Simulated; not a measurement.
# Energy of Ca$_{2}$AsI along a shift of atoms along one path

System: Ca$_{2}$AsI (Cm, 4 atoms in the cell).
Method: DFT r2SCAN, scalar-relativistic, plane waves, PAW, no spin polarisation.

The 5 runs differ only in the geometry, by a shift of atoms along one path in a fixed cell. The shift s is measured from run 3: Ca2 moves along the Cartesian direction (−0.75, −0.43, −0.49), and Ca1 with it in fixed proportion. The structure derives from an entry of the Crystallography Open Database.

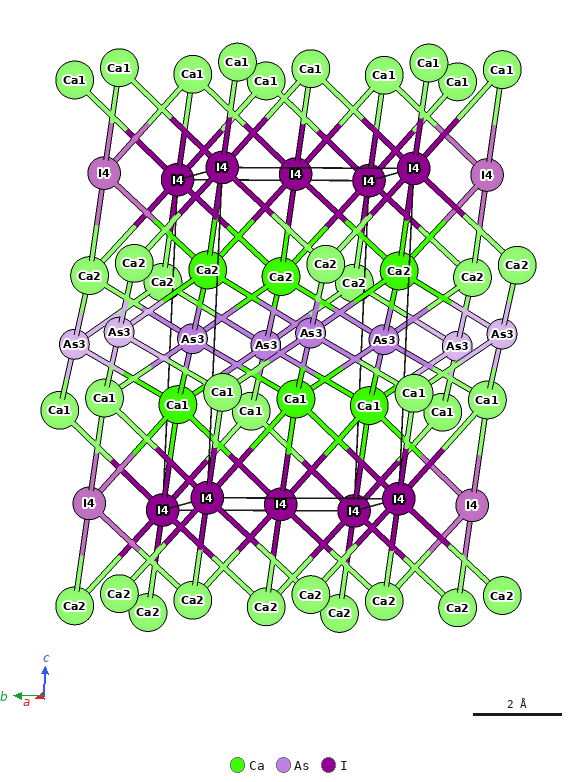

Figure 1. The structure of run 3 (ball-and-stick view of the cell 2 times as large as that of the calculation, set on its symmetry axes, seen at an oblique angle; neighbours outside the cell are drawn fainter; atoms are numbered from 1 in the order of the input). An atom can appear more than once, as a periodic image.

## Input of run 3
```yaml
crystal:
  lattice:
    - [2.1984991988, 1.2693041043, 7.43]
    - [-2.1984991988, 1.2693041043, 7.43]
    - [0.0, -2.5386082085, 7.43]
  atoms:
    - { symbol: Ca, position: [0.215641372, 0.2370534163, 0.2370534163] }
    - { symbol: Ca, position: [0.753041372, 0.7744534163, 0.7744534163] }
    - { symbol: As, position: [0.5, 0.5, 0.5] }
    - { symbol: I, position: [0.0, 0.0, 0.0] }
basis:
  ecutwfc: 500
kpoints:
  mp_grid: { grid: [6, 6, 6] }
hamiltonian:
  xc: r2scan
scf:
  occupations: { method: gaussian, width: 0.05 }
output:
  forces: true
  stress: true
  eigenvalues: true
```

Command:
```bash
dft run input.yaml --threads 1 --pin off --max-ram 2560MiB --backend cpu --events-out ev --progress --plain --runs-dir out
```

Lattice vectors (Å) and fractional positions of run 3:
```
   2.198499    1.269304    7.430000
  -2.198499    1.269304    7.430000
   0.000000   -2.538608    7.430000
Ca  0.215641  0.237053  0.237053
Ca  0.753041  0.774453  0.774453
As  0.500000  0.500000  0.500000
I   0.000000  0.000000  0.000000
```

Run 4 differs from it as follows:
```diff
-    - { symbol: Ca, position: [0.215641372, 0.2370534163, 0.2370534163] }
-    - { symbol: Ca, position: [0.753041372, 0.7744534163, 0.7744534163] }
+    - { symbol: Ca, position: [0.2125096464, 0.2382040996, 0.2382040996] }
+    - { symbol: Ca, position: [0.7499096464, 0.7756040996, 0.7756040996] }
```

## Results, with one run withheld

| run | shift s of Ca2 (Å) | free energy per atom, from the lowest run given (meV) | pressure (GPa) | gap on the mesh (eV) | force along the path (eV/Å) |
| --- | --- | --- | --- | --- | --- |
| 1 | −0.1625 | 6.51 | −0.04 | 1.89 | 0.563 |
| 2 | −0.0375 | 0.00 | −0.15 | 1.88 | −0.137 |
| 3 | 0.0000 | 2.26 | −0.11 | 1.89 | −0.346 |
| 4 | 0.0125 | ? | ? | ? | ? |
| 5 | 0.0250 | 4.87 | −0.07 | 1.89 | −0.489 |

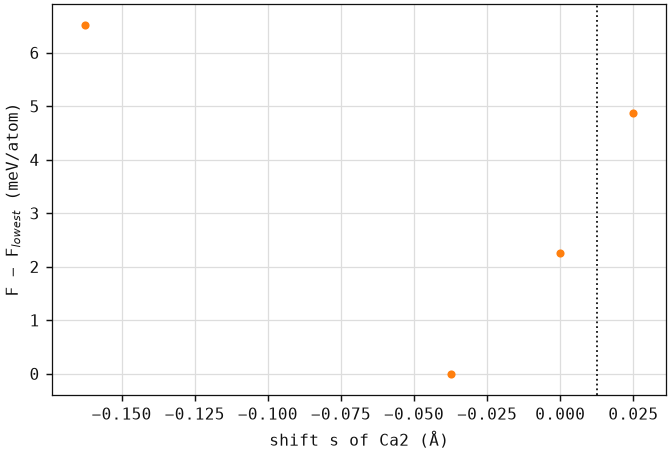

Figure 2. Free energy per atom of the runs given; the dotted line marks run 4.

Fit the runs given and predict run 4.

A quadratic polynomial in the coordinate, fitted to the 4 runs given, misses them by at most 0.01 meV per atom. With x = s + 0.0438, it reads F = −0.19434 + 25.837 x + 693.52 x² (meV per atom). At run 4 it gives 3.46 meV per atom, and the run itself gives 3.45. The slope of the fit gives a force −dF/ds of −0.416 eV/Å along the path (summed over the atoms that move), and the printed forces give −0.417 eV/Å. The fit has its minimum at s = −0.0624 Å.

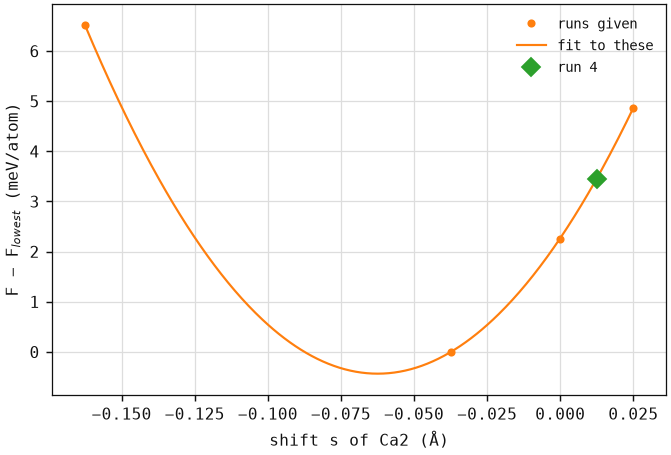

Figure 3. The fit and the withheld run.

## Output, shortened to warnings, some set-up lines, iterations and results (run 4)
```
Basis set: ecut = 500 eV, 3111 PW (Γ), FFT grids on a1−a3, a2−a3, a3, exchange–correlation on 144×144×240 points (64 copies of the dense FFT grid, shifted against one another)
Symmetry: 2 space group operations
k-points: 68 of 216 (time reversal used)
Initial density: superposition of atomic densities (neutral atoms: chi_scale 0, normalization atom), corrected by the library's trained network
[...]
SCF iter   1: F=—  HF=-16042.466565 eV  |F-HF|=—  |Δ(HF+E_count)|=         —  Δρ=5.20e-3  dr2=6.15e-2  dr2_τ=1.11e-2  ethr=1.77e-3  ⟨swp⟩=10.1  Hψ=12986  notcnv=0
SCF iter   2: F=—  HF=-16042.532799 eV  |F-HF|=—  |Δ(HF+E_count)|=   6.62e-2  Δρ=2.24e-3  dr2=1.05e-2  dr2_τ=2.68e-4  ethr=1.18e-4  ⟨swp⟩=3.0  Hψ=4585  notcnv=0  defer=110
SCF iter   3: F=—  HF=-16042.530689 eV  |F-HF|=—  |Δ(HF+E_count)|=   2.11e-3  Δρ=7.68e-4  dr2=9.54e-4  dr2_τ=4.22e-5  ethr=2.02e-5  ⟨swp⟩=3.1  Hψ=4090  notcnv=0  defer=42
SCF iter   4: F=—  HF=-16042.530763 eV  |F-HF|=—  |Δ(HF+E_count)|=   7.37e-5  Δρ=3.38e-4  dr2=1.24e-4  dr2_τ=7.87e-6  ethr=1.83e-6  ⟨swp⟩=3.0  Hψ=3650  notcnv=0  defer=42
SCF iter   5: F=—  HF=-16042.530820 eV  |F-HF|=—  |Δ(HF+E_count)|=   5.70e-5  Δρ=5.49e-5  dr2=5.10e-6  dr2_τ=3.26e-7  ethr=2.39e-7  ⟨swp⟩=2.9  Hψ=3593  notcnv=0  defer=42
SCF iter   6: F=—  HF=-16042.530770 eV  |F-HF|=—  |Δ(HF+E_count)|=   5.02e-5  Δρ=1.38e-5  dr2=2.88e-7  dr2_τ=1.01e-8  ethr=9.81e-9  ⟨swp⟩=2.0  Hψ=3837  notcnv=0  defer=42
SCF iter   7: F=-16042.530770 eV  HF=-16042.530770 eV  |F-HF|=2.50e-8  |Δ(HF+E_count)|=   3.19e-8  Δρ=4.34e-6  dr2=2.95e-8  dr2_τ=5.07e-10  ethr=1.92e-10  ⟨swp⟩=10.7  Hψ=9864 …
SCF 1 converged in 7 iterations: F = -16042.530770 eV  dr2 = 2.95e-8
SCF converged after 7 iterations
Free energy (F): -16042.530770 eV
Harris-Foulkes:  -16042.530770 eV  (|F-HF|=2.50e-8)
Internal energy: -16042.530770 eV  (E = F + TS)
E sigma→0 (E₀):  -16042.530770 eV
Fermi energy:    7.731103 eV
--- Per-component energies (eV) ---
  E_band       = -957.536684
  E_kinetic    = 848.701501
  E_local      = -5482.487458  (includes V_loc(G=0)·N_el)
  E_nonlocal   = -634.041608
  E_hartree    = 2609.753574
  E_xc         = -470.018663
  E_vxc        = -613.310852  (∫ρ·V_xc dr)
  E_paw        = -8414.865634  (= ΣΔE_a)
  E_vpaw       = -331.688731  (= ΣTr[D̂ρ^β])
  E_aug_tail   = -0.000042  (compensation charges beyond the density's cutoff)
  E_vtau       = 35.778287  (kinetic-family band-sum trace: ∫τ·v_τ [+ j·A + Jᵃ·Aᵃ] dr)
  E_ewald      = -4497.746755
  E_core_change = -1.825685  (= ΣΔE_core)
  E_smearing   = -0.000000  (= −TS)
  E_closure    = -0.000000  (closes the sum)
  Σ components = -16042.530770   (vs F -16042.530770, Δ=0.00e0)
--- Forces (eV/Å), atoms counted from 1 ---
  atom   1  Ca     0.17752807     0.10249588     0.07604759
  atom   2  Ca     0.14249253     0.08226810     0.11786057
  atom   3  As    -0.28423345    -0.16410226    -0.15430105
  atom   4  I     -0.03578619    -0.02066116    -0.03963083
  max |Σ_I F_I| component: 2.37e-5 eV/Å
--- Stress (GPa, compression-positive) ---
       -0.138920       0.071464       0.096460
        0.071464      -0.221440       0.055691
        0.096460       0.055691       0.087698
  P = ⅓ Tr σ = -0.0909 GPa (-0.909 kbar)
```

Timing: 5 timed runs behind this (r2SCAN single point; inputs of 4 atoms) took 54 to 57 s of wall time each (median 55 s), on one thread of Arm Neoverse V1. The hosts were shared, so the times are rough. The program was a development build.
